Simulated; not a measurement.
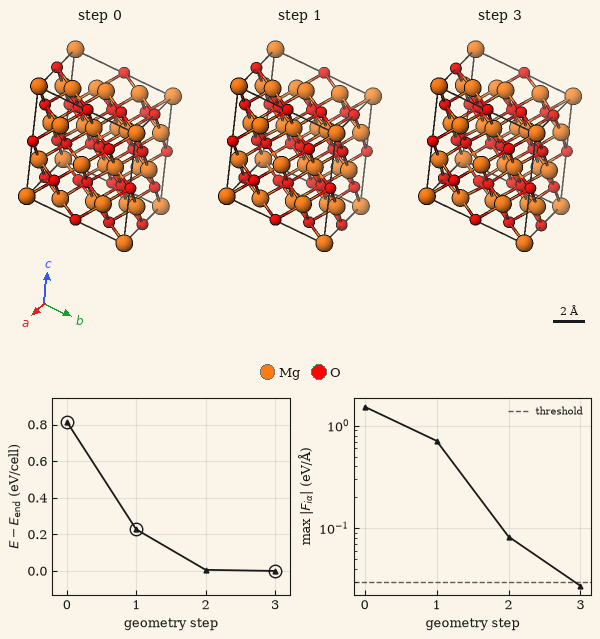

Frames of a relaxation of a defect cell of composition Mg$_{15}$O$_{16}$, marked on the history of the run. A ball-and-stick model of the cell of the calculation (origin shifted), seen from a free direction.

Atoms near the defect were shaken at random by about 0.03 Å in each direction, so part of the fall in energy undoes that.

These are results of an electronic-structure code, DFT PBEsol, scalar-relativistic, plane waves, PAW, not measurements.

Input
```yaml
crystal:
  lattice:
    - [-4.2140464025, 4.2140464025, -4.2140464025]
    - [4.2140464025, 4.2140464025, 4.2140464025]
    - [4.2140464025, -4.2140464025, -4.2140464025]
  atoms:
    - { symbol: Mg, position: [0.0, 0.0, 0.0] }
    - { symbol: Mg, position: [0.5, 0.75, 0.75] }
    - { symbol: Mg, position: [0.75, 0.25, 0.0] }
    - { symbol: Mg, position: [0.25, 0.0, 0.75] }
    - { symbol: Mg, position: [0.5, 0.5, 0.0] }
    - { symbol: Mg, position: [0.0, 0.25, 0.75] }
    - { symbol: Mg, position: [0.75, 0.75, 0.5] }
    - { symbol: Mg, position: [0.5, 0.0, 0.5] }
    - { symbol: Mg, position: [0.75, 0.5, 0.75] }
    - { symbol: Mg, position: [0.0, 0.75, 0.25] }
    - { symbol: Mg, position: [0.25, 0.25, 0.5] }
    - { symbol: Mg, position: [0.0, 0.5, 0.5] }
    - { symbol: Mg, position: [0.75, 0.0, 0.25] }
    - { symbol: Mg, position: [0.5, 0.25, 0.25] }
    - { symbol: Mg, position: [0.25, 0.5, 0.25] }
    - { symbol: O, position: [0.2453986149, 0.4960367297, 0.7512793618], spin: 0.333 }
    - { symbol: O, position: [0.0030139063, 0.7487054976, 0.7533760424], spin: 0.333 }
    - { symbol: O, position: [0.5, 0.5, 0.5] }
    - { symbol: O, position: [0.75, 0.0, 0.75] }
    - { symbol: O, position: [0.25, 0.75, 0.5] }
    - { symbol: O, position: [0.5, 0.25, 0.75] }
    - { symbol: O, position: [0.0, 0.0, 0.5] }
    - { symbol: O, position: [0.75, 0.5, 0.25] }
    - { symbol: O, position: [0.4979976606, 0.7491649365, 0.2491305778], spin: 0.333 }
    - { symbol: O, position: [0.75, 0.25, 0.5] }
    - { symbol: O, position: [0.0007565643, 0.4982368695, 0.0074528323], spin: 0.333 }
    - { symbol: O, position: [0.2516807061, -0.0056369653, 0.2447607259], spin: 0.333 }
    - { symbol: O, position: [0.0, 0.25, 0.25] }
    - { symbol: O, position: [0.75, 0.75, 0.0] }
    - { symbol: O, position: [0.4994578266, -0.0058926003, 0.0053185616], spin: 0.333 }
    - { symbol: O, position: [0.25, 0.25, 0.0] }
  host:
    lattice:
      - [0.0, 2.1070232013, 2.1070232013]
      - [2.1070232013, 0.0, 2.1070232013]
      - [2.1070232013, 2.1070232013, 0.0]
    atoms:
      - { symbol: Mg, position: [0.0, 0.0, 0.0] }
      - { symbol: O, position: [0.5, 0.5, 0.5] }
basis:
  ecutwfc: 420
  xc_grid: 2
kpoints:
  mp_grid: { grid: [2, 2, 2], shift: [0.5, 0.5, 0.5] }
hamiltonian:
  xc: pbesol
scf:
  occupations: { method: gaussian, width: 0.02 }
  lower_state_search: "off"
output:
  forces: true
  stress: false
  eigenvalues: true
  populations: true
  charged_corrections:
    defect_position: [0.25, 0.75, 0.0]
    epsilon: [[10.3598, 0.0, 0.0], [0.0, 10.3598, 0.0], [0.0, 0.0, 10.3598]]
  write_density: true
  write_potential: true
  elf: true
  volumetric_format: npy
magnetization:
  spin_polarized: true
relax:
  adjacent_minimum: "off"
  f_tol: 0.03
  max_steps: 40
```

Run as
```bash
dft run input.yaml --threads 8 --pin off --max-ram 16384MiB --backend cpu --events-out ev --progress --plain --runs-dir out
```

Describe the path.

Answer. The largest moves, 0.15 Å, are those of O27 and O30. O27 goes along [0 1 1]. Largest moves by element: O 0.15 Å, Mg 0.07 Å. The lattice vectors keep their values. Some distances before and after: Mg11–O27 2.160 → 2.008 Å, Mg7–O17 2.139 → 2.008 Å, Mg11–O16 2.116 → 2.008 Å, Mg2–O16 2.149 → 2.070 Å. Among the angles between lasting bonds that change: O27–Mg14–O30 87.2° → 97.8°, O17–Mg1–O27 87.7° → 97.8°, O16–Mg12–O17 88.9° → 97.8°. After 3 geometry steps the energy has fallen by 0.816 eV per cell of the calculation. Largest force component: 1.5 eV/Å at the start, 0.027 eV/Å at the end. The run took 72 s on 8 threads of Arm Neoverse V1, with other jobs on the host, peak memory 1.8 GiB. From step 0 to 1: O atoms move most (0.09 Å), energy −0.589 eV per cell of the calculation. From step 1 to 3: O27 moves most (0.06 Å), energy −0.227 eV per cell of the calculation.

```csv
step,"E − E(0), meV/atom","largest force component, eV/Å"
0,0.00,1.5320
1,-18.99,0.7121
2,-26.13,0.0827
3,-26.33,0.0273
```

Limits of the set-up: the periodic images lie only 7.3 Å apart, so the values are limited by the cell's size.
